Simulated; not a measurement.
System: TePb, space group Fm-3m (No. 225).

Starting cell:
```xyz
2
Lattice="0.0000 3.2270 3.2270 3.2270 0.0000 3.2270 3.2270 3.2270 0.0000" Properties=species:S:1:pos:R:3 pbc="T T T"
Te    3.2270    3.2270    3.2270
Pb    0.0000    0.0000    0.0000
```

How it was computed, with an electronic-structure code: all atoms of one element of a crystal moved along a line, all else fixed, by plane-wave density functional theory with PAW datasets, free energies less that of the undisturbed cell, pressure positive in compression; scalar-relativistic. Level: PBE, no spin polarisation.

- wave cutoff: 420 eV
- k mesh: 8×8×8
- occupations: Gaussian
- smearing width: 0.05 eV
- k shift: (0, 0, 0) (mesh steps)
- start: as given
- moved element: Pb
- direction: (0, 1, 0) (Cartesian unit vector)

The points at displacement −0.225, −0.075, 0.15 and 0.3 follow from computed ones by symmetry.

What does the calculation give for the energy change, force along the direction (sum over moved atoms) and pressure against displacement? The displacement takes the values −0.3000, −0.2250, −0.1500, −0.0750, 0.0000, 0.0375, 0.0750, 0.1125, 0.1500, 0.1875, 0.2250, 0.2625, 0.3000 Å.

The energy change is 0.0591 eV/cell at displacement −0.3000 Å and 0.0591 eV/cell at 0.3000 Å; the lowest computed point is at displacement 0.0000 Å (0.0000 eV/cell). The force along the direction (sum over moved atoms) falls from 0.58 eV/Å at displacement −0.3000 Å to −0.58 eV/Å at 0.3000 Å, and changes sign near 0.000 Å. The pressure goes from 3.474 GPa at displacement −0.3000 Å to 3.474 GPa at 0.3000 Å, not monotonically, with a low of 2.315 GPa at 0.0000 Å. The harmonic force constant k (E = k x²/2 near the start) is 0.641 eV/Å².

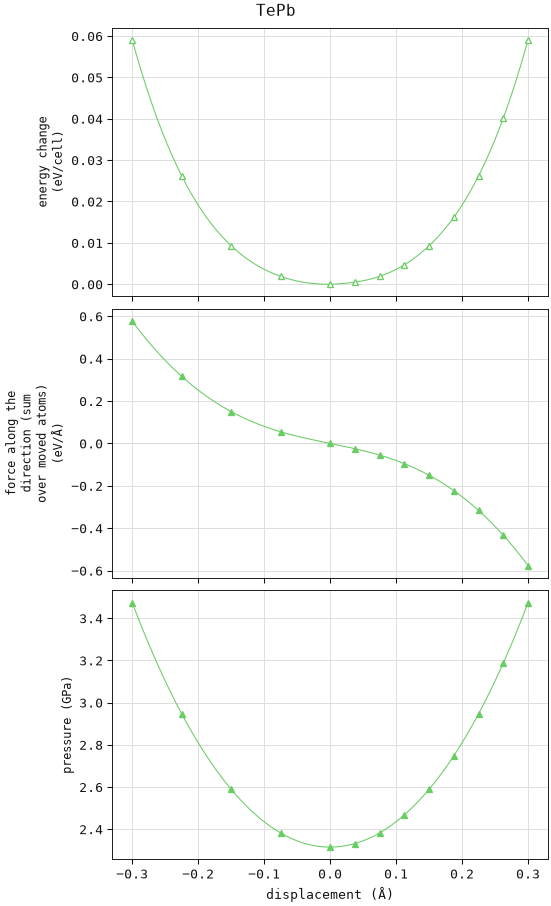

Limits of the calculation: reference crystal is not relaxed.

Time and hardware: 9 of the runs behind this (PBE single point; inputs of 2 atoms) took 3.5 to 11 s of wall time each (median 8.8 s), on one thread of Arm Neoverse V1. Launch command: `dft run input.yaml --threads 1 --pin off --max-ram 2560MiB --backend cpu --events-out ev --progress --plain --runs-dir out`. The hosts were shared, and the program was a development build.
